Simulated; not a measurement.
This input was run:

```
crystal:
  lattice:
    - [5.7638, 0.0, 0.0]
    - [-2.8819, 4.9916, 0.0]
    - [0.0, 0.0, 7.4746]
  atoms:
    - { symbol: Sc, position: [0.0, 0.0, 0.5] }
    - { symbol: V, position: [0.6667, 0.3333, 0.74601] }
    - { symbol: V, position: [0.3333, 0.6667, 0.25399] }
    - { symbol: O, position: [0.6667, 0.3333, 0.965] }
    - { symbol: O, position: [0.3333, 0.6667, 0.035] }
    - { symbol: O, position: [0.3402, 0.17011, 0.6665] }
    - { symbol: O, position: [0.82989, 0.17009, 0.6665] }
    - { symbol: O, position: [0.82991, 0.6598, 0.6665] }
    - { symbol: O, position: [0.17011, 0.3402, 0.3335] }
    - { symbol: O, position: [0.17009, 0.82989, 0.3335] }
    - { symbol: O, position: [0.6598, 0.82991, 0.3335] }
    - { symbol: K, position: [0.6667, 0.3333, 0.31028] }
    - { symbol: K, position: [0.3333, 0.6667, 0.68972] }
    - { symbol: K, position: [0.0, 0.0, 0.0] }
  symmetry: { tolerance: 0.0003 }
kpoints:
  mp_grid: { grid: [5, 5, 4], shift: [0, 0, 0] }
  band_path:
    path:
      - [0.0, 0.0, 0.0]
      - [0.5, 1.4e-07, 0.0]
      - [0.33333333, 0.33333347, 0.0]
      - [0.0, 0.0, 0.0]
      - [0.0, 0.0, 0.5]
      - [0.5, 1.4e-07, 0.5]
      - [0.33333333, 0.33333347, 0.5]
      - [0.0, 0.0, 0.5]
      - [0.5, 1.4e-07, 0.5]
      - [0.5, 1.4e-07, 0.0]
      - [0.33333333, 0.33333347, 0.5]
    npoints: 6
magnetization:
  spin_polarized: false
scf:
  occupations: { method: fermi_dirac }
  lower_state_search: "off"
  max_iter: 200
hamiltonian:
  pseudopotentials: { kind: paw }
  xc: r2scan
basis:
  ecutwfc: 500
  fft_grid_basis: typed
output:
  forces: true
  stress: true
  eigenvalues: true
  bader: true
  populations: true
  elf: true
  write_potential: true
  volumetric_format: npy
  dos:
    e_range: [-12, 8]
    de: 0.05
    projected: { site_lists: { K: [K], O: [O], Sc: [Sc], V: [V] } }
checkpoint:
  read: saved_state
```

What does the calculation give for the electronic structure? The path is Γ–M–K–Γ–A–L–H–A–L–M–H.

The material is gapped. The gap along this path is 3.57 eV and indirect, from the valence-band top at M to the conduction-band bottom at Γ; the smallest direct gap is 3.67 eV, at Γ. The top valence level at M is a single band, not degenerate (spin aside). The top valence band spans 0.3 eV and the lowest conduction band 0.6 eV. The direct gaps are 4.32 eV at K, 3.87 eV at M and 4.48 eV at H.

The atoms aren't at rest in this cell (largest force 0.4 eV/Å), so the relaxed material can differ.

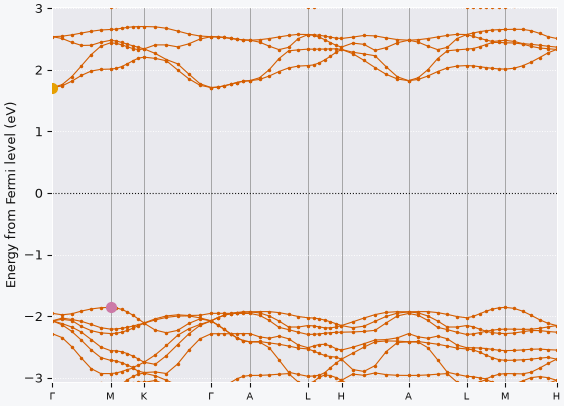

Band structure. Energies are counted from the Fermi level. The path runs straight from each named point to the next. The path has few k points, so lines between them are rough.

Cost: the calculation behind this (14 atoms in its input) took 3.2 min on one thread (processor not recorded). The program was a development build.
